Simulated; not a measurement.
System GdGa2 (space group P6/mmm, No. 191); source of the atomic positions: a calculation's input that goes back to an entry of the Crystallography Open Database (an earlier step may have relaxed or displaced it).

```cif
data_structure
_symmetry_space_group_name_H-M 'P6/mmm'
_symmetry_Int_Tables_number 191
_cell_length_a 4.2230
_cell_length_b 4.2230
_cell_length_c 4.1370
_cell_angle_alpha 90.000
_cell_angle_beta 90.000
_cell_angle_gamma 120.000
_cell_volume 63.89
loop_
_atom_site_label
_atom_site_type_symbol
_atom_site_symmetry_multiplicity
_atom_site_Wyckoff_symbol
_atom_site_fract_x
_atom_site_fract_y
_atom_site_fract_z
_atom_site_occupancy
Gd1 Gd 1 a 0.00000 0.00000 0.00000 1
Ga1 Ga 2 d 0.33333 0.66667 0.50000 1
```

Describe the stacking along c, naming the columns A, B, C as they first turn up.

Gd(A) – Ga(B)+Ga(C) (two layers in 4.14 Å).

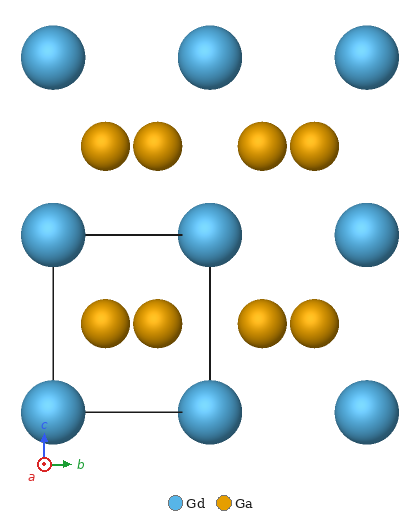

Projection along an edge of the hexagonal mesh, stacking direction c upwards. Every atom sits on one of the three columns of the mesh; call them A, B, C in the order in which they first turn up. The sequence starts with the first layer at or above the cell's origin.

The run behind this (3 atoms in its input) took 1.8 min on one thread (processor not recorded). The program was a development build.
